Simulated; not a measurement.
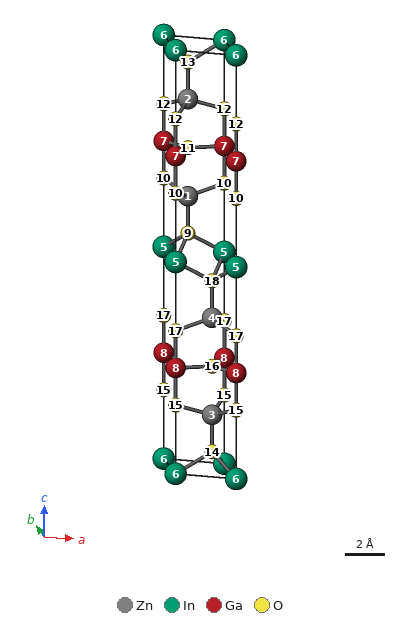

**Figure 1.** The structure (ball-and-stick view of the cell of the calculation, seen slightly off an axis; atoms are numbered from 1 in the order of the input).

# Zn₂InGaO₅: single-point calculation

Zn₂InGaO₅ (P6₃/mmc, 18 atoms in the cell), computed with DFT PBE, scalar-relativistic, plane waves, PAW, no spin polarisation.

The structure derives from a Materials Project entry. Figures and captions count atoms from 1; the log counts them from 0 in places.

### Output
```
Engine: dft, x86_64-unknown-linux-gnu
Pseudopotentials: kind: paw
Pseudopotential: Zn, paw, valence charge 12, recommended cutoff 420 eV (normal), Zn.paw
Pseudopotential: In, paw, valence charge 13, recommended cutoff 420 eV (normal), In.paw
Pseudopotential: Ga, paw, valence charge 13, recommended cutoff 420 eV (normal), Ga.paw
Pseudopotential: O, paw, valence charge 6, recommended cutoff 420 eV (normal), O.paw
Functional definition: PBE
  parameter kappa = 0.804
  parameter beta = 0.06672455060314922
  exchange = pbe_x(kappa = kappa, mu = beta*pi^2/3)
  correlation = pbe_c(beta = beta)
Crystal: 18 atoms, lattice volume = 220.550 Å³
Basis set: ecut = 500 eV, 5519 PW (Γ), exchange–correlation on 50×50×360 points (8 copies of the dense FFT grid, shifted against one another)
Bands: 98, of which v1, the nominal top of the filled ones, is band 80 counted from 1 (79 counted from 0)
Symmetry: 24 space group operations
Space group: P63/mmc (ITA 194), of the structure as read, at distance tolerance 6.0e-5 Å
k-points: 24 of 162
Non-local potential: Zn, projectors of the file, l = 0: 2, l = 1: 2, l = 2: 3, l = 3: 1
Non-local potential: In, projectors of the file, l = 0: 2, l = 1: 2, l = 2: 2, l = 3: 2
Non-local potential: Ga, projectors of the file, l = 0: 2, l = 1: 2, l = 2: 3, l = 3: 1
Non-local potential: O, projectors of the file, l = 0: 2, l = 1: 2, l = 2: 1
PAW form: soft (Blöchl's): semilocal exchange-correlation on the pseudo side does not see the compensation charge
PAW one-centre angular grid: Zn, 590 points (default); XC on 64 Gauss nodes
PAW one-centre angular grid: In, 590 points (default); XC on 64 Gauss nodes
PAW one-centre angular grid: Ga, 590 points (default); XC on 64 Gauss nodes
PAW one-centre angular grid: O, 110 points (default); XC on 64 Gauss nodes
Initial density: superposition of atomic densities (neutral atoms: chi_scale 0, normalization atom), corrected by the library's trained network
Initial wavefunctions: pseudopotential atomic-orbital guess
Functional: x = pbe(κ = 0.804, μ = 0.2195149727645171), c = pbe(β = 0.06672455060314922)
SCF iter   1: F=—  HF=-37715.985034 eV  |F-HF|=—  |Δ(HF+E_count)|=         —  Δρ=2.28e-3  dr2=3.09e-2  ethr=1.77e-3  ⟨swp⟩=6.0  Hψ=8662  notcnv=0  defer=9
preconditioner: auto → Resta (q_TF=auto, 2.586 Å⁻¹)  ε∞=5.6  [insulator: Δε(μ)=1.184 eV  Ē_g=14.745 eV  σ=0.050 eV  W_gap=1.00  n_scr=84 (ndim 8)  ℏωp=31.6 eV  f_vac=0.051  D(μ)=0.00/eV (n_scr^D=0)  ε∞_Penn≈5.6]
SCF iter   2: F=—  HF=-37715.984177 eV  |F-HF|=—  |Δ(HF+E_count)|=   8.58e-4  Δρ=1.22e-3  dr2=9.55e-3  ethr=1.93e-5  ⟨swp⟩=2.2  Hψ=3697  notcnv=0  defer=76
SCF iter   3: F=—  HF=-37715.982838 eV  |F-HF|=—  |Δ(HF+E_count)|=   1.34e-3  Δρ=8.52e-4  dr2=2.10e-3  ethr=5.97e-6  ⟨swp⟩=2.0  Hψ=3308  notcnv=0  defer=76
SCF iter   4: F=—  HF=-37715.982340 eV  |F-HF|=—  |Δ(HF+E_count)|=   4.99e-4  Δρ=2.06e-4  dr2=1.23e-4  ethr=1.31e-6  ⟨swp⟩=2.0  Hψ=3257  notcnv=0  defer=76
SCF iter   5: F=—  HF=-37715.982358 eV  |F-HF|=—  |Δ(HF+E_count)|=   1.81e-5  Δρ=2.02e-4  dr2=5.78e-5  ethr=7.69e-8  ⟨swp⟩=2.0  Hψ=3640  notcnv=0  defer=76
SCF iter   6: F=—  HF=-37715.982386 eV  |F-HF|=—  |Δ(HF+E_count)|=   2.86e-5  Δρ=4.46e-5  dr2=4.79e-6  ethr=3.61e-8  ⟨swp⟩=2.0  Hψ=3688  notcnv=0  defer=115
SCF iter   7: F=—  HF=-37715.982388 eV  |F-HF|=—  |Δ(HF+E_count)|=   1.73e-6  Δρ=2.39e-5  dr2=1.11e-6  ethr=3.00e-9  ⟨swp⟩=2.0  Hψ=4000  notcnv=0  defer=115
SCF iter   8: F=—  HF=-37715.982388 eV  |F-HF|=—  |Δ(HF+E_count)|=   2.41e-7  Δρ=1.15e-5  dr2=2.58e-7  ethr=6.93e-10  ⟨swp⟩=2.0  Hψ=3998  notcnv=0  defer=115
SCF iter   9: F=-37715.982389 eV  HF=-37715.982388 eV  |F-HF|=2.21e-8  |Δ(HF+E_count)|=   1.69e-7  Δρ=4.39e-6  dr2=3.97e-8  ethr=6.25e-11  ⟨swp⟩=10.5  Hψ=11163  notcnv=0
SCF 1 converged in 9 iterations: F = -37715.982389 eV  dr2 = 3.97e-8
  greatest PAW one-centre occupation: 0.997 electrons in one spin orbital (limit 2), on the Ga atom at site 7 (counted from 0), in its partial waves of l = 2
SCF converged after 9 iterations
Free energy (F): -37715.982389 eV
Harris-Foulkes:  -37715.982388 eV  (|F-HF|=2.21e-8)
Internal energy: -37715.982389 eV  (E = F + TS)
E sigma→0 (E₀):  -37715.982389 eV
Fermi energy:    7.970347 eV
--- Per-component energies (eV) ---
  E_band       = 21.800460
  E_kinetic    = 2988.801169
  E_local      = -16267.720943  (includes V_loc(G=0)·N_el)
  E_nonlocal   = 4572.318506
  E_hartree    = 6818.295678
  E_xc         = -1841.328661
  E_vxc        = -1447.751546  (∫ρ·V_xc dr)
  E_paw        = -21232.016948  (= ΣΔE_a)
  E_vpaw       = -3460.451743  (= ΣTr[D̂ρ^β])
  E_aug_tail   = 0.010127  (compensation charges beyond the density's cutoff)
  E_ewald      = -12754.341317
  E_smearing   = -0.000000  (= −TS)
  E_closure    = -0.000000  (closes the sum)
  Σ components = -37715.982389   (vs F -37715.982389, Δ=0.00e0)
--- Forces (eV/Å), atoms counted from 1 ---
  atom   1  Zn     0.00000000    -0.00000000     0.02105850
  atom   2  Zn     0.00000000    -0.00000000    -0.02105850
  atom   3  Zn     0.00000000     0.00000000     0.02105850
  atom   4  Zn     0.00000000     0.00000000    -0.02105850
  atom   5  In     0.00000000     0.00000000     0.00000000
  atom   6  In    -0.00000000     0.00000000     0.00000000
  atom   7  Ga     0.00000000     0.00000000    -0.00000000
  atom   8  Ga     0.00000000    -0.00000000     0.00000000
  atom   9  O      0.00000000    -0.00000000    -0.03015449
  atom  10  O     -0.00000000    -0.00000000     0.01392213
  atom  11  O      0.00000000     0.00000000    -0.00000000
  atom  12  O     -0.00000000    -0.00000000    -0.01392213
  atom  13  O     -0.00000000    -0.00000000     0.03015449
  atom  14  O     -0.00000000     0.00000000    -0.03015449
  atom  15  O      0.00000000     0.00000000     0.01392213
  atom  16  O      0.00000000    -0.00000000     0.00000000
  atom  17  O      0.00000000     0.00000000    -0.01392213
  atom  18  O     -0.00000000     0.00000000     0.03015449
  max |Σ_I F_I| component: 3.24e-17 eV/Å
--- Stress (GPa, compression-positive) ---
       -0.421466      -0.000000      -0.000000
        0.000000      -0.421466      -0.000000
       -0.000000      -0.000000      -0.803929
  P = ⅓ Tr σ = -0.5490 GPa (-5.490 kbar)
--- Band table (eV; the first three rows and the last of 24) ---
  k-point 0: bands = ["-11.1756", "-11.1745", "-10.1193", "-10.1030", "-9.6729", "-9.6117", "-9.5827", "-9.5439", "-9.0205", "-9.0125", "-6.0721", "-6.0721", "-6.0721", "-6.0721", "-5.6640", "-5.6640", "-5.6640", "-5.6640", "-5.2187", "-5.2081", "-5.1705", "-5.1705", "-5.1705", "-5.1705", "-5.0804", "-5.0704", "-4.8488", "-4.8488", "-4.8488", "-4.8488", "2.0019", "2.1398", "2.2404", "2.4486", "2.4486", "2.4489", "2.4489", "2.4852", "2.4852", "2.4855", "2.4855", "2.5820", "2.7498", "3.0001", "3.3931", "3.3931", "3.4071", "3.4071", "3.4071", "3.4071", "3.4216", "3.4216", "3.6700", "3.6886", "4.9311", "4.9311", "4.9334", "4.9334", "5.0918", "5.2755", "5.3969", "6.0665", "6.2458", "6.2458", "6.2557", "6.2557", "6.2705", "6.7501", "6.7501", "6.7619", "6.7619", "6.9972", "7.3444", "7.3444", "7.3445", "7.3445", "7.3819", "7.3819", "7.3857", "7.3857", "8.5520", "9.5049", "9.7266", "10.8731", "11.5483", "12.2283", "12.4682", "12.5426", "13.2318", "13.3769", "17.2860", "17.5164", "17.5164", "17.5170", "17.5170", "17.5887", "17.6891", "17.9743"]
  k-point 1: bands = ["-11.1751", "-11.1751", "-10.1113", "-10.1113", "-9.6489", "-9.6489", "-9.5565", "-9.5565", "-9.0165", "-9.0165", "-6.0721", "-6.0721", "-6.0721", "-6.0721", "-5.6640", "-5.6640", "-5.6640", "-5.6640", "-5.2136", "-5.2136", "-5.1705", "-5.1705", "-5.1705", "-5.1705", "-5.0752", "-5.0752", "-4.8488", "-4.8488", "-4.8488", "-4.8488", "2.0466", "2.0466", "2.4032", "2.4032", "2.4487", "2.4487", "2.4487", "2.4487", "2.4853", "2.4853", "2.4853", "2.4853", "2.9063", "2.9063", "3.3972", "3.3972", "3.3972", "3.3972", "3.4173", "3.4173", "3.4173", "3.4173", "3.6801", "3.6801", "4.9322", "4.9322", "4.9322", "4.9322", "5.1442", "5.1442", "5.6821", "5.6821", "6.2507", "6.2507", "6.2507", "6.2507", "6.7047", "6.7047", "6.7561", "6.7561", "6.7561", "6.7561", "7.3444", "7.3444", "7.3444", "7.3444", "7.3838", "7.3838", "7.3838", "7.3838", "8.9047", "8.9047", "10.3778", "10.3778", "11.9277", "11.9277", "12.5232", "12.5232", "13.3113", "13.3113", "17.3864", "17.3864", "17.5167", "17.5167", "17.5167", "17.5167", "17.8833", "17.8833"]
  k-point 2: bands = ["-11.1062", "-11.1053", "-10.0413", "-10.0267", "-9.6317", "-9.5940", "-9.5407", "-9.5254", "-9.0782", "-9.0689", "-6.0496", "-6.0496", "-6.0466", "-6.0466", "-5.6753", "-5.6753", "-5.6656", "-5.6656", "-5.2152", "-5.2095", "-5.1339", "-5.1339", "-5.0890", "-5.0862", "-5.0538", "-5.0470", "-4.8526", "-4.8526", "-4.8344", "-4.8342", "2.0216", "2.2032", "2.2303", "2.3837", "2.3942", "2.4553", "2.4639", "2.4869", "2.4872", "2.5304", "2.5307", "2.6580", "2.6704", "2.8137", "3.2858", "3.3493", "3.3838", "3.3875", "3.4029", "3.4033", "3.4195", "3.4320", "3.6508", "3.7789", "4.4313", "4.7387", "4.7806", "4.7837", "5.0034", "5.2053", "5.3704", "5.5300", "6.0963", "6.1089", "6.1560", "6.1986", "6.3348", "6.5503", "6.5629", "6.7265", "6.7466", "6.8337", "6.9203", "7.1391", "7.2327", "7.2465", "7.2558", "7.2879", "7.3098", "7.3228", "9.3647", "9.9844", "10.1821", "11.1574", "11.8141", "12.5001", "12.7156", "12.8628", "13.6887", "13.8273", "16.6028", "16.7006", "17.4593", "17.5121", "17.8444", "17.8452", "18.0118", "18.0210"]
  k-point 23: bands = ["-10.4417", "-10.4417", "-9.4519", "-9.4519", "-9.4107", "-9.4107", "-9.4105", "-9.4105", "-9.1987", "-9.1987", "-5.8423", "-5.8423", "-5.7488", "-5.7488", "-5.7050", "-5.7050", "-5.5994", "-5.5994", "-5.2641", "-5.2641", "-4.9335", "-4.9335", "-4.9335", "-4.9335", "-4.8439", "-4.8439", "-4.4358", "-4.4358", "-4.4358", "-4.4358", "0.9015", "0.9015", "1.8054", "1.8054", "2.3515", "2.3515", "2.6990", "2.6990", "2.7515", "2.7515", "2.8945", "2.8945", "2.9940", "2.9940", "3.1537", "3.1537", "3.1853", "3.1853", "3.3877", "3.3877", "3.4263", "3.4263", "3.4575", "3.4575", "3.5131", "3.5131", "3.7156", "3.7156", "3.8449", "3.8449", "4.3238", "4.3238", "4.4541", "4.4541", "5.1383", "5.1383", "5.2778", "5.2778", "5.3951", "5.3951", "5.4773", "5.4773", "6.1934", "6.1934", "6.5885", "6.5885", "6.6688", "6.6688", "7.1708", "7.1708", "13.7529", "13.7529", "14.7315", "14.7315", "15.3268", "15.3268", "15.4379", "15.4379", "15.5093", "15.5093", "15.8103", "15.8103", "15.8124", "15.8124", "16.3849", "16.3849", "17.0691", "17.0691"]
--- Bader charges: 18 sites ---
  site symbol  charge [e]  shift [e]
     0     Zn      1.2443     0.0098
     1     Zn      1.2443     0.0098
     2     Zn      1.2442     0.0098
     3     Zn      1.2442     0.0098
     4     In      1.8275     0.0000
     5     In      1.8275     0.0000
     6     Ga      1.8642     0.0115
     7     Ga      1.8642     0.0115
     8      O     -1.2218     0.0029
     9      O     -1.2298     0.0089
    10      O     -1.2772     0.0076
    11      O     -1.2298     0.0089
    12      O     -1.2218     0.0029
    13      O     -1.2218     0.0029
    14      O     -1.2297     0.0089
    15      O     -1.2772     0.0076
    16      O     -1.2298     0.0089
    17      O     -1.2218     0.0029
  estimated error of the sums over rays = 4.2e-4 e
```

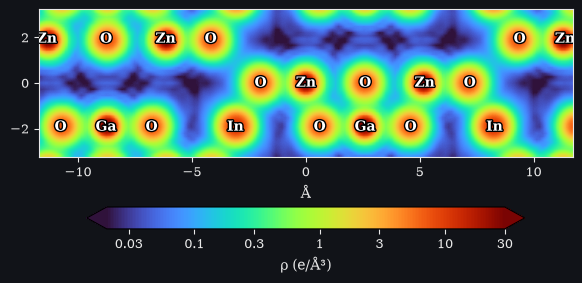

**Figure 2.** Valence charge density (pseudo) on the (110) plane of the conventional cell. The section cuts through Zn, In, Ga and O sites. Ga–O (1.93 Å): ρ is about 0.66 e/Å³ halfway. Zn–O (1.99 Å): the density is about 0.58 e/Å³ at the midpoint. In–O (2.22 Å): ρ at the midpoint is about 0.46 e/Å³. Ga–O (2.00 Å): the density is about 0.59 e/Å³ at the midpoint. Zn–O (2.03 Å): ρ is about 0.54 e/Å³ halfway. Away from the nuclei the density in this plane falls to 0.01 e/Å³ at its lowest. The fields are those of the smooth PAW valence density.

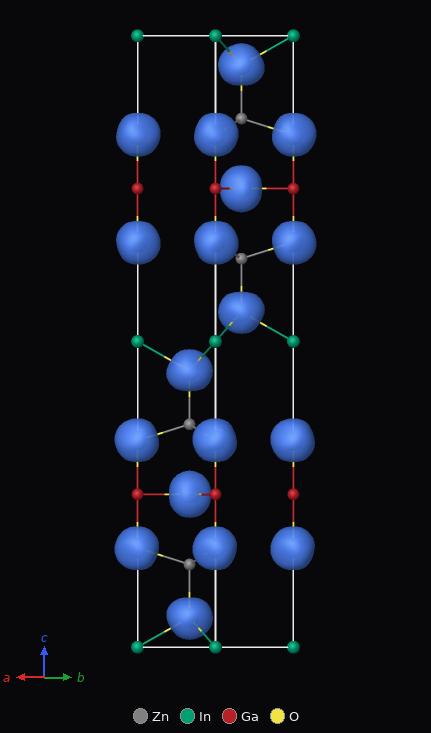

**Figure 3.** Isosurface of the electron localisation function at 0.7 (blue), seen along [110]. Core shells and regions of very low density are left out. Sticks mark near contacts. The outline is the cell set on symmetry axes. Values along some short contacts: Ga–O (1.93 Å): the ELF is about 0.35 at the midpoint. Zn–O (1.99 Å): the ELF is about 0.25 at the midpoint.

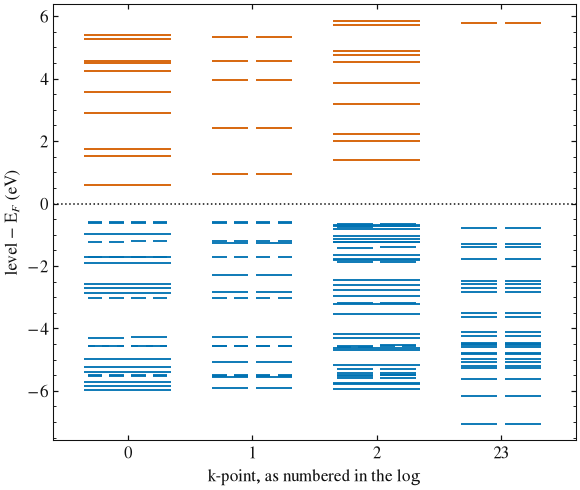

**Figure 4.** Kohn–Sham levels near the Fermi level (dotted) at the few k-points that the log prints; levels within 0.02 eV of each other stand side by side. Among these points the highest filled and lowest empty levels are 1.17 eV apart, which is the gap on the mesh.

This output came from the following input.

### Input file
```yaml
crystal:
  lattice:
    - [3.3461120018, 0.0, 0.0]
    - [-1.6730560009, 2.8978179974, 0.0]
    - [0.0, 0.0, 22.745469]
  atoms:
    - { symbol: Zn, position: [0.33333333, 0.66666667, 0.635433] }
    - { symbol: Zn, position: [0.33333333, 0.66666667, 0.864567] }
    - { symbol: Zn, position: [0.66666667, 0.33333333, 0.135433] }
    - { symbol: Zn, position: [0.66666667, 0.33333333, 0.364567] }
    - { symbol: In, position: [0.0, 0.0, 0.5] }
    - { symbol: In, position: [0.0, 0.0, 0.0] }
    - { symbol: Ga, position: [0.0, 0.0, 0.75] }
    - { symbol: Ga, position: [0.0, 0.0, 0.25] }
    - { symbol: O, position: [0.33333333, 0.66666667, 0.548136] }
    - { symbol: O, position: [0.0, 0.0, 0.662203] }
    - { symbol: O, position: [0.33333333, 0.66666667, 0.75] }
    - { symbol: O, position: [0.0, 0.0, 0.837797] }
    - { symbol: O, position: [0.33333333, 0.66666667, 0.951864] }
    - { symbol: O, position: [0.66666667, 0.33333333, 0.048136] }
    - { symbol: O, position: [0.0, 0.0, 0.162203] }
    - { symbol: O, position: [0.66666667, 0.33333333, 0.25] }
    - { symbol: O, position: [0.0, 0.0, 0.337797] }
    - { symbol: O, position: [0.66666667, 0.33333333, 0.451864] }
basis:
  ecutwfc: 500
  fft_grid_basis: typed
kpoints:
  mp_grid: { grid: [9, 9, 2] }
hamiltonian:
  xc: pbe
scf:
  occupations: { method: gaussian, width: 0.05 }
output:
  forces: true
  stress: true
  eigenvalues: true
  bader: true
  write_density: true
  volumetric_format: npy
  elf: true
```

Command:
```bash
dft run input.yaml --threads 4 --pin off --max-ram 8192MiB --backend cpu --events-out ev --progress --plain --runs-dir out
```

### Key numbers

```json
{"quantity": "outcome", "value": "converged"}
{"quantity": "space group (tolerance 0.01 Å)", "value": "P6₃/mmc (194)"}
{"quantity": "electrons treated", "value": "160"}
{"quantity": "free energy", "value": "−37715.9824 eV"}
{"quantity": "Fermi energy", "value": "7.970 eV"}
{"quantity": "gap on the k-point mesh", "value": "1.17 eV"}
{"quantity": "pressure", "value": "−0.55 GPa"}
{"quantity": "largest force (length of the vector)", "value": "0.030 eV/Å"}
{"quantity": "hardware", "value": "4 threads of Intel Xeon @ 2.50GHz (Skylake/Cascade Lake), 32 GiB of memory available, shared host"}
{"quantity": "wall time", "value": "66 s (CPU time 4.3 min)"}
{"quantity": "peak memory", "value": "1.3 GiB"}
```
